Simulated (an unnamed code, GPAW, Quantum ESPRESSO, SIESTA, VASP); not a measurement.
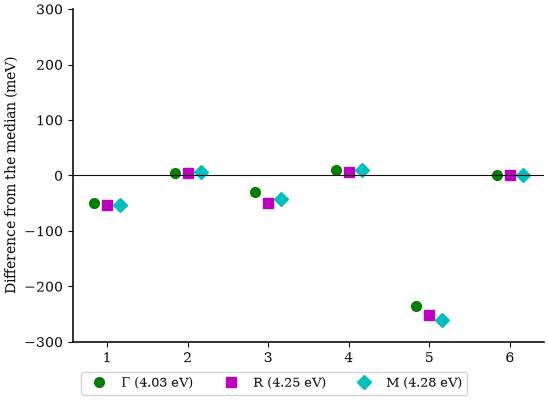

Lowest conduction level at each named k point, counted from the valence-band top at Γ, for rutile-type HfO2, space group P4_2/mnm, 6 atoms in the cell; a = 4.814 Å, c = 3.205 Å (tetragonal axes). Six runs by five programs used PBE (no spin polarisation, no spin-orbit coupling) on the same cell and 6×6×8 k mesh. The plot shows each result less the median of the plane-wave and all-electron runs, which the legend gives. The cell is at 9 GPa in the unnamed code.

### The programs are the unnamed code, unnamed-code LAPW, GPAW, Quantum ESPRESSO, SIESTA and VASP. Which number lies farthest out, and which program is it likely to be?

Number 5, off by −261 meV at M; it is SIESTA (local basis). The numbers: 1 VASP; 2 unnamed-code LAPW; 3 GPAW; 4 the unnamed code; 5 SIESTA; 6 Quantum ESPRESSO.

The plane-wave and all-electron programs (unnamed code, Quantum ESPRESSO, VASP, GPAW and unnamed-code LAPW) agree within 63 meV at these points; their potentials differ as well, also in the shells treated as valence. SIESTA departs by up to −261 meV (at M).

```csv
program,kind,valence electrons,Γ (eV),R (eV),M (eV)
VASP,plane waves,44,3.982,4.202,4.227
unnamed-code LAPW,all-electron,–,4.036,4.260,4.287
GPAW,plane waves,48,4.002,4.205,4.238
unnamed code,plane waves,76,4.040,4.261,4.289
SIESTA,local basis,48,3.796,4.004,4.019
Quantum ESPRESSO,plane waves,48,4.031,4.255,4.280
```

Settings. VASP PAW PBE potentials, release 64 (Hf_pv, O), 520 eV cutoff, Fermi-Dirac smearing of 0.05 eV (VASP). all-electron LAPW, Fermi-Dirac smearing of 0.05 eV (unnamed code). GPAW PAW data sets (gpaw-data 1.2.1), 800 eV cutoff, Fermi-Dirac smearing of 0.05 eV (GPAW 26.7.0). Unnamed-code PAW, 420 eV cutoff, Fermi-Dirac smearing of 0.05 eV (unnamed code). PseudoDojo 0.4 standard (PBE files), Fermi-Dirac smearing of 0.05 eV (SIESTA). SSSP 1.3 efficiency PBE, 816 eV cutoff, Fermi-Dirac smearing of 0.05 eV (Quantum ESPRESSO).

Spin-orbit coupling is left out, which matters for Hf. LDA, GGA and most meta-GGA functionals understate gaps. The usual form of HfO2 is monoclinic. SIESTA: the basis of atomic orbitals isn't converged, which shifts gaps and empty levels.

Wall times with 6 atoms in the input: PBE single point in the unnamed code (2 runs), 4.7 to 49 s each on 1 to 4 threads. The times give a sense of scale. The hosts were shared, so the times are rough. The unnamed code was a development build. Quantum ESPRESSO was version 7.5.
